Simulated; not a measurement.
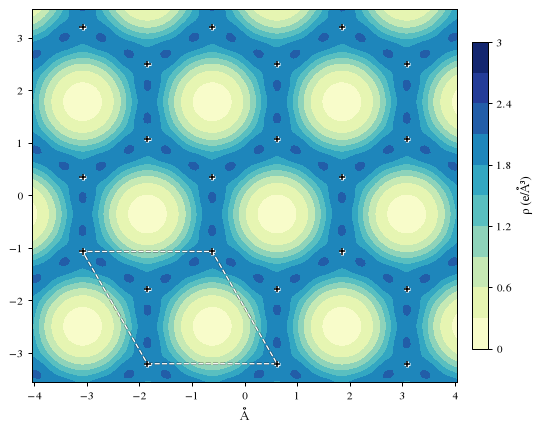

The valence electron density on a plane through atoms (crosses mark nuclei in the plane).

The calculation used DFT PBE, scalar-relativistic, plane waves, PAW.

Candidates:
A. Si, a = 5.47 Å, b = 5.47 Å, c = 5.47 Å, α = 90.00°, β = 90.00°, γ = 90.00°. Space group Fd-3m.
B. Si$_{3}$Mo (slab), a = 3.22 Å, b = 3.22 Å, c = 24.21 Å, α = 90.00°, β = 90.00°, γ = 90.00°. Computed without spin polarisation.
C. C, a = 2.47 Å, b = 2.47 Å, c = 12.79 Å, α = 90.08°, β = 89.92°, γ = 120.00°. Space group R-3m; a cell that goes back to a database of computed crystals (as listed there, or changed since), not necessarily the ambient phase.

Which system is this?

Candidate C: C on the (001) plane of the conventional cell, which holds C. C–C (1.42 Å): ρ at the midpoint is about 2 e/Å³.

Cost: 3 timed runs behind this (inputs of 2 to 8 atoms) took 8.2 to 41 s of wall time each, on 1 to 4 threads of AMD EPYC 9R45 (Zen 5) or Intel Xeon at 2.5 GHz (Skylake/Cascade Lake). The hosts were shared with other jobs. The program was a development build.
